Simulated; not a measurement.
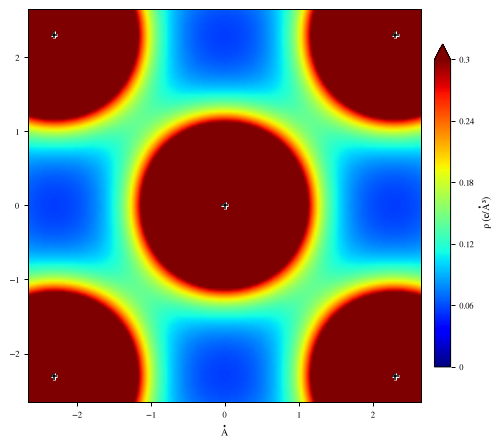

The valence electron density on a plane through atoms (crosses mark nuclei in the plane).

Computed with DFT LDA, scalar-relativistic, plane waves, PAW.

Candidates:
A. In, a = 4.62 Å, b = 4.62 Å, c = 4.62 Å, α = 90.00°, β = 90.00°, γ = 90.00°. Space group Fm-3m; a cell that goes back to a database of computed crystals (as listed there, or changed since), not necessarily the ambient phase; computed without spin polarisation.
B. In$_{4}$Ga$_{3}$As$_{3}$ (interface cell), a = 6.86 Å, b = 6.86 Å, c = 17.38 Å, α = 90.00°, β = 90.00°, γ = 120.00°. 
C. GaAs, a = 5.60 Å, b = 5.60 Å, c = 5.60 Å, α = 90.00°, β = 90.00°, γ = 90.00°. Space group F-43m; a cell that goes back to a database of computed crystals (as listed there, or changed since), not necessarily the ambient phase.

> Which candidate gave the map?

Candidate A: In on the (100) plane of the conventional cell, which holds In. In–In (3.27 Å): ρ at the midpoint is about 0.14 e/Å³.

Time and hardware: 3 timed runs behind this (LDA cell relaxation) took 1.1 s to 36 min of wall time each, on 4 to 8 threads of Arm Neoverse V2 or Intel Xeon 6975P-C (Granite Rapids). The hosts were shared with other jobs. The program was a development build.
